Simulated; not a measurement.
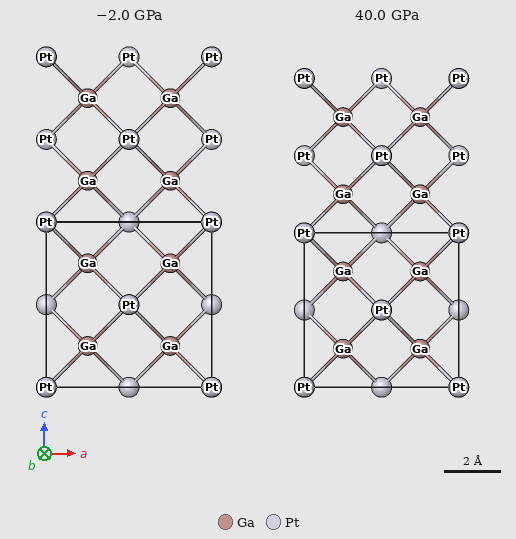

Solid Ga2Pt (set up in Fm-3m), relaxed (cell and atoms) at several target pressures. The picture shows the first and the last member. Style: ball-and-stick. Shown: the conventional cell (4 times the calculation's cell), repeated 1 × 1 × 2 with one cell outlined, along the b axis. Lengths and directions refer to the drawn axes.

Computed with an electronic-structure code: DFT PBEsol, scalar-relativistic, plane waves, PAW. Settings: plane-wave cutoff 420 eV; k-point mesh 12 × 12 × 12 at −2.0 to 20.0, 14 × 14 × 14 at 40.0 GPa; occupations gaussian; smearing width 0.1 eV; no spin polarisation; cell and atoms relaxed; force threshold 0.008 eV/Å.

```csv
pressure (GPa),volume (Å³/atom),a (Å)
−2.0,17.559,5.951
0.0,17.285,5.919
2.0,?,?
5.0,16.704,5.852
10.0,16.214,5.795
20.0,15.440,5.701
40.0,14.330,5.561
```

One row is withheld. What does the calculation give there?

Answer. Murnaghan's form V = V₀(1 + B′P/B₀)^(−1/B′), with V₀ = 17.285 Å³ from the row at zero pressure, fits the other rows with B₀ = 135 GPa and B′ = 4.58 (largest miss 0.007 Å³). At 2.0 GPa it gives 17.285 × (1 + 4.58 × 2.0/135)^(−1/4.58) = 17.039 Å³ per atom. The calculation gives 17.035 Å³/atom (a = 5.891 Å). The estimate is 0.004 Å³/atom too high. From the first member to the last: Ga–Pt 2.577 → 2.408 Å.

The whole series:

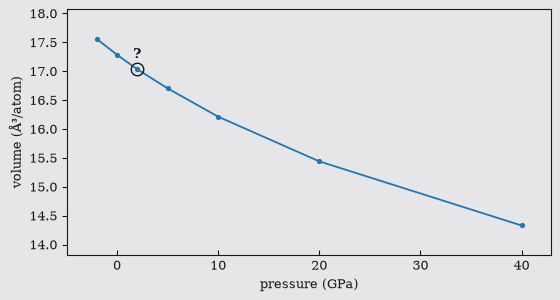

Timing: 7 of the runs behind this (inputs of 3 atoms) took 20 to 31 s of wall time each (median 23 s), on one thread of Arm Neoverse V1 (where recorded). Of these: PBEsol cell relaxation, 21 s. Some hosts were shared, and the program was a development build.
